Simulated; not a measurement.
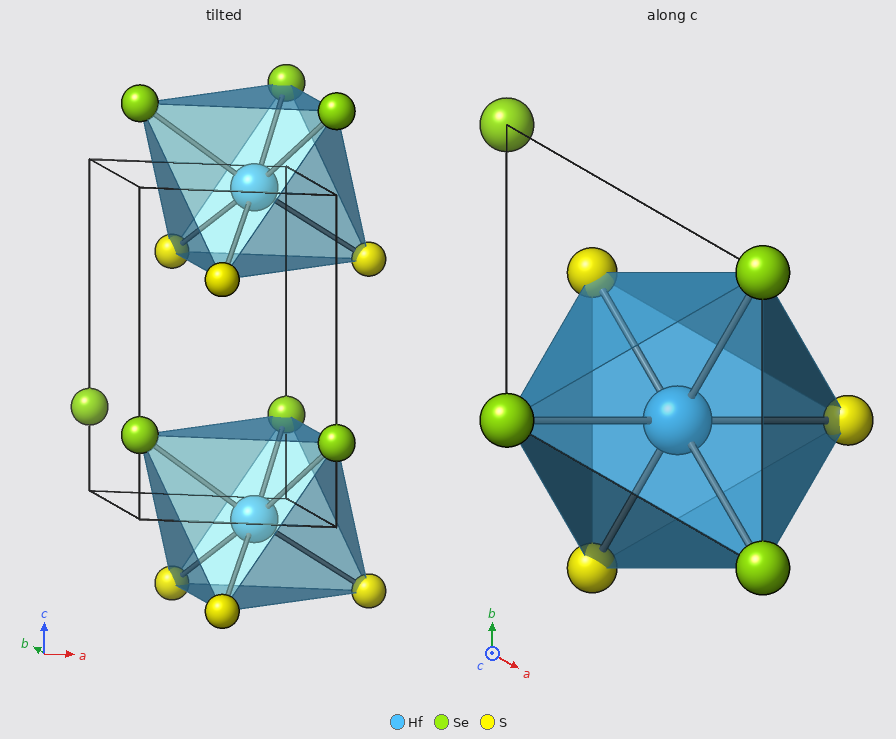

We look at a polyhedral model of the crystal slightly off an axis and along the c axis. The conventional unit cell is outlined; an atom on or near a face, edge or corner is repeated at each equivalent position. Some neighbours outside the box are added. Cell: a = 3.690 Å, b = 3.690 Å, c = 6.049 Å, α = 90.00°, β = 90.00°, γ = 120.00°.

Composition: HfSeS. The symmetry is that of P3m1 (No. 156), on a primitive hexagonal lattice. The cell comprises 1 formula unit: 1 Hf, 1 Se, 1 S. Hf is linked to three Se and three S in an octahedral arrangement (about 2.7 Å to Se, 2.5 Å to S). Se is linked to three Hf in a trigonal pyramidal arrangement at about 2.7 Å. About every S there are three Hf in a trigonal pyramidal arrangement at about 2.5 Å. Some metal-metal contacts may not be counted. The contacts within bonding distance build HfSeS layers parallel to (001).

The structure was taken from a structure listed in the Materials Project. Earlier steps of the study may have refined or changed the cell and positions. It was run through an electronic-structure code as a DFT input.

The PBE0 single point behind this (3 atoms in its input) took 5.2 min of wall time on 2 threads of Arm Neoverse N1, with a peak memory of 1.5 GiB. Command: `dft run input.yaml --threads 2 --pin off --max-ram 2211MiB --backend cpu --events-out ev --progress --plain --runs-dir out`. The host was shared, and the program was a development build.
